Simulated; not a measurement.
**MnAs: density, localisation and related maps**

The calculation's input:

```
crystal:
  lattice:
    - [5.7366087355, 0.0, 0.0]
    - [0.0, 3.5331593442, 0.0]
    - [0.0, 0.0, 6.2299570806]
  atoms:
    - { symbol: Mn, position: [0.99671, 0.75, 0.810202], spin: 3.5 }
    - { symbol: Mn, position: [0.00329, 0.25, 0.189798], spin: 3.5 }
    - { symbol: Mn, position: [0.49671, 0.75, 0.689798], spin: 3.5 }
    - { symbol: Mn, position: [0.50329, 0.25, 0.310202], spin: 3.5 }
    - { symbol: As, position: [0.803526, 0.75, 0.418831] }
    - { symbol: As, position: [0.196474, 0.25, 0.581169] }
    - { symbol: As, position: [0.303526, 0.75, 0.081169] }
    - { symbol: As, position: [0.696474, 0.25, 0.918831] }
magnetization:
  spin_polarized: true
scf:
  occupations: { method: gaussian, width: 0.05 }
output:
  forces: true
  stress: true
  populations: true
  write_density: true
  write_potential: true
  elf: true
  volumetric_format: npy
hamiltonian:
  xc: pbesol
relax:
  f_tol: 0.01
  cell: { stress_tol: 0.05 }
kpoints:
  mp_grid: { grid: [8, 12, 7] }
```

Command:

```sh
dft run input.yaml --threads 4 --pin off --max-ram 12288MiB --backend cpu --events-out ev --progress --plain --runs-dir out
```

Below, planes, directions and counts refer to the conventional cell (a = 5.39 Å, b = 3.36 Å, c = 5.96 Å, α = 90.00°, β = 90.00°, γ = 90.00°).

The fields are those of the relaxed geometry.

Space group Pnma; a cell that goes back to a database of computed crystals (as listed there, or changed since), not necessarily the ambient phase; spin-polarised.

Level of theory: DFT PBEsol, scalar-relativistic, plane waves, PAW.

In a PAW calculation such maps are meaningful between the atoms, not at the nuclei.

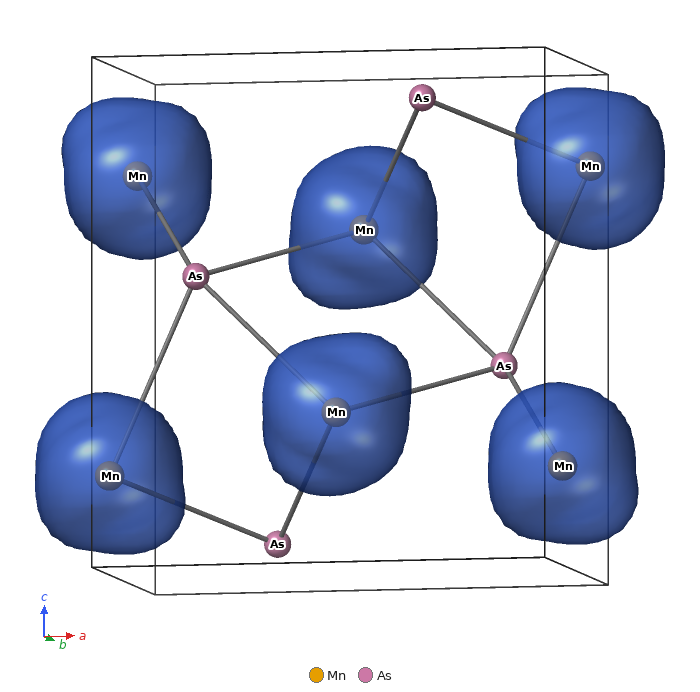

Figure 1. Isosurface of the spin density (up minus down) at +0.08 e/Å³ (blue), seen at an oblique angle. Sticks mark near contacts.

> Describe the spin distribution.

The largest spin moments sit on Mn: +1.6 μB (×4) in one cell of 8 atoms, with smaller moments on As (up to −0.08 μB): parallel main moments (a ferromagnetic arrangement) in this solution. The cell of the calculation (8 atoms) carries 6.3 μB of net spin moment.

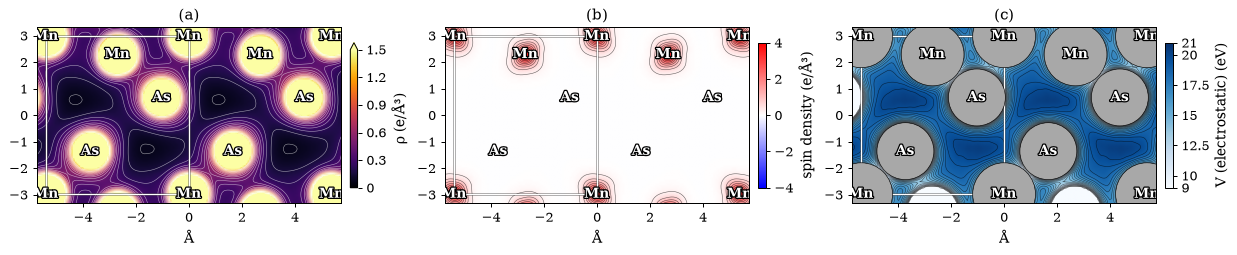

Figure 2. (a) valence charge density (pseudo); (b) spin density (up minus down); (c) electrostatic potential (local pseudopotential plus Hartree) felt by an electron on the (010) plane of the conventional cell. Grey discs cover the atomic cores in the potential map.

> Read the bonding off the picture.

- The section cuts through Mn and As sites.
- Mn–As (2.33 Å): ρ at the midpoint is about 0.53 e/Å³.
- Mn–As (2.53 Å): the density is about 0.41 e/Å³ at the midpoint.
- Between the atoms the lowest density in this plane is 0.07 e/Å³.
- Outside the cores the potential energy rises away from the atoms and is highest about 1.9 Å from the nearest atoms; its zero is arbitrary.

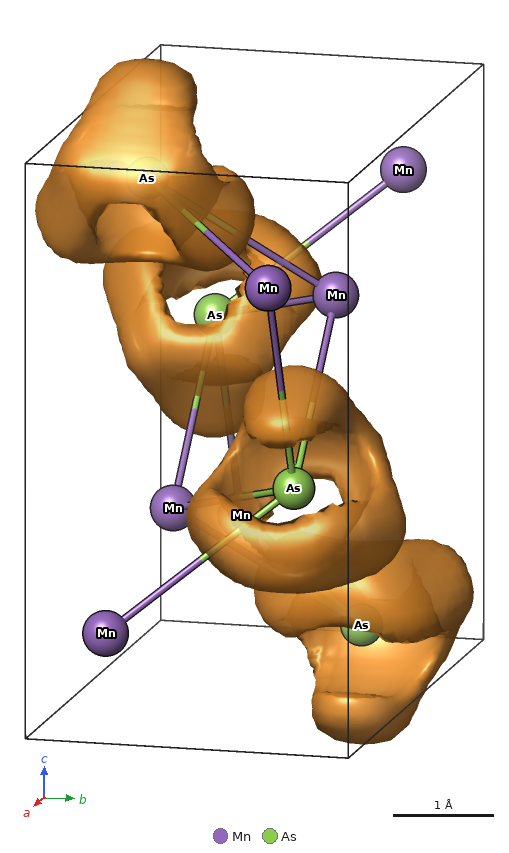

Figure 3. Isosurface of the electron localisation function at 0.6 (orange), seen slightly off an axis. Core shells and regions of very low density are left out. Sticks mark near contacts.

> Describe the localisation domains.

At this value the surface marks out four regions wrapped around As (the valence shell of each), counted in one cell of 8 atoms. Regions shared between cells count once. Along the contacts the grid gives the following. Mn–As (2.33 Å): the ELF is about 0.40 at the midpoint. Mn–As (2.41 Å): the ELF is about 0.50 at the midpoint.

> Does the calculation make it a metal, or give it a gap?

It is gapless in this calculation (a metal or semimetal).

Time and hardware: the PBEsol cell relaxation behind this (8 atoms in its input) took 2.9 min on 4 threads of Intel Xeon 6975P-C (Granite Rapids), with a peak memory of 2.2 GiB. The host was shared with other jobs. The program was a development build.
